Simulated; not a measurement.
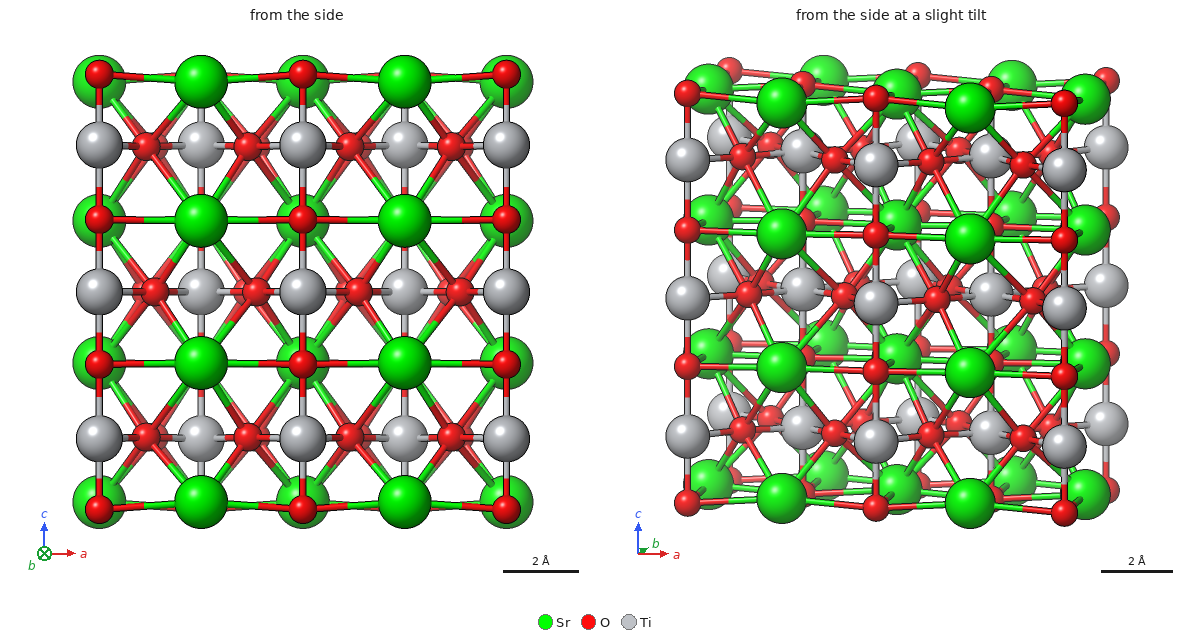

A ball-and-stick picture of a periodic slab, seen from the side and from the side at a slight tilt. The surface normal points up in side views; the vacuum is left out. 2×1 cells are drawn in the plane, with atoms at the edges repeated.

The cell holds 8 Sr, 6 Ti, 20 O. The slab was cut from bulk SrTiO3 (I4/mcm).

### Which atoms terminate the two faces?

The top face ends in O and Sr, the bottom face in O and Sr. The two faces are alike.

### Estimate the thickness.

About 12 Å from the lowest to the highest atom.

### Write the layer sequence, upper face first.

Seven planes: SrO / TiO2 / SrO / TiO2 / SrO / TiO2 / SrO.

### What facet is shown?

(0 0 1).

It goes back to a structure based on an entry of the Crystallography Open Database, from which, or from its relaxed cell, a slab was cut. The atoms were relaxed in a fixed cell with DFT PBEsol, scalar-relativistic, plane waves, PAW.

Cost: the PBEsol relaxation behind this (34 atoms in its input) took 3.4 min of wall time on 4 threads of Intel Xeon Platinum 8259CL (Skylake/Cascade Lake), with a peak memory of 2.9 GiB. The host was shared, and the program was a development build.
